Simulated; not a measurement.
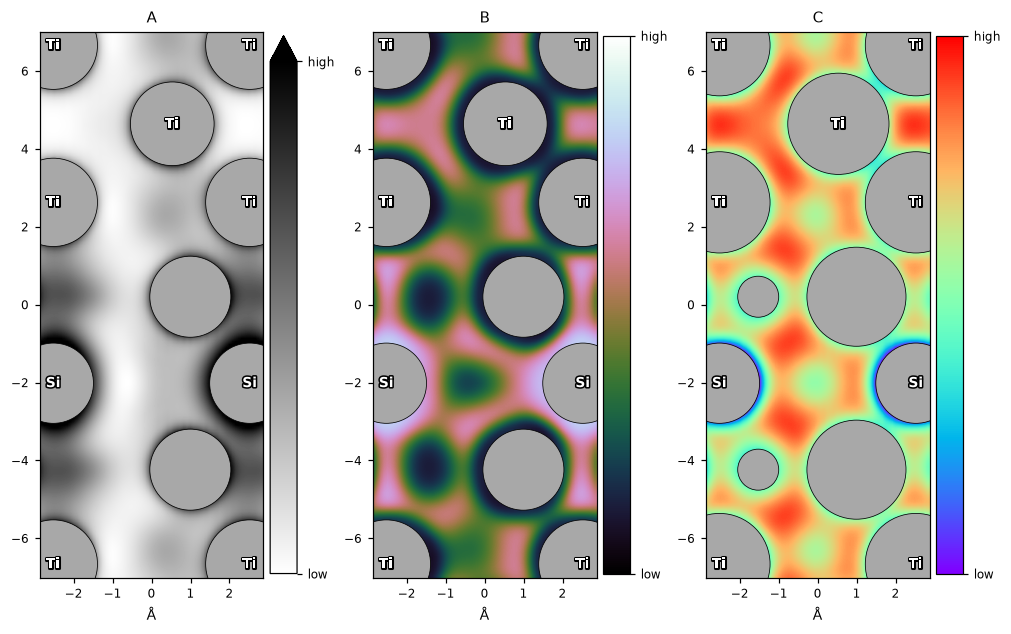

Ti5Si: 3 fields on the (010) plane of the conventional cell, with unlabelled colour scales. Grey discs cover the atomic cores.

Space group R32; a cell that goes back to a database of computed crystals (as listed there, or changed since), not necessarily the ambient phase; computed pressure about −8 GPa in this cell; computed without spin polarisation.

These are results of an electronic-structure code, DFT LDA, scalar-relativistic, plane waves, PAW, not measurements.

Q: Match the panels to the quantities (electron localisation function, electrostatic potential energy of an electron and valence pseudo-density).

A: Panel A: valence pseudo-density. Panel B: electron localisation function. Panel C: electrostatic potential energy of an electron (low next to the atoms, rising into the space between them). From the grid: Ti–Ti (2.83 Å): the density is about 0.18 e/Å³ at the midpoint; the ELF is about 0.20 at the midpoint: no shared electron pair shows on this line.

The LDA single point behind this (6 atoms in its input) needed 3 min of wall time on one thread of Arm Neoverse N1, with a peak memory of 0.7 GiB. The host was shared, and the program was a development build.
